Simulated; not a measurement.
System: Ti.

```
CELL_PARAMETERS angstrom
1.62290 -1.59022 -1.46588
1.66528 1.60384 1.49464
-1.63652 -1.69781 1.55984
ATOMIC_POSITIONS crystal
Ti 0.00000 0.00000 0.00000
```

Space group P-1; computed without spin polarisation.

Theory: DFT PBEsol, scalar-relativistic, plane waves, PAW.

**Predict the valence pseudo-density and electron localisation function between the atoms.**

Ti–Ti (2.75 Å): ρ at the midpoint is about 0.21 e/Å³; the ELF is about 0.15 at the midpoint: no localised pair shows between them.
Ti–Ti (2.83 Å): the density is about 0.19 e/Å³ at the midpoint; the ELF is about 0.20 at the midpoint; no localised pair shows between them.

**Does the calculation give a band gap?**

It has no gap at the Fermi level in this calculation.

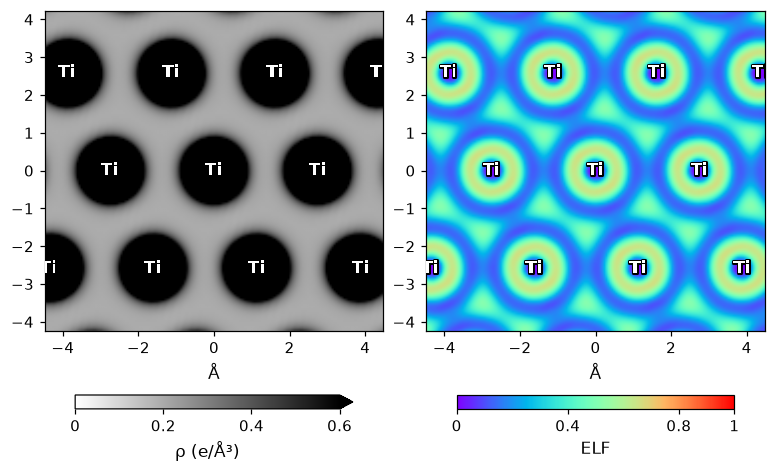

Computed valence pseudo-density and electron localisation function on the (100) plane of the conventional cell, in this order. 

Core electrons are frozen (PAW), and the valence fields are smoothed inside the atomic spheres.

Run time: the PBEsol single point behind this took 15 s of wall time on one thread of Arm Neoverse V2, with a peak memory of 0.5 GiB. Command: `dft run input.yaml --threads 1 --pin off --max-ram 2560MiB --backend cpu --events-out ev --progress --plain --runs-dir out`. The host was shared, so the time is rough. The program was a development build.
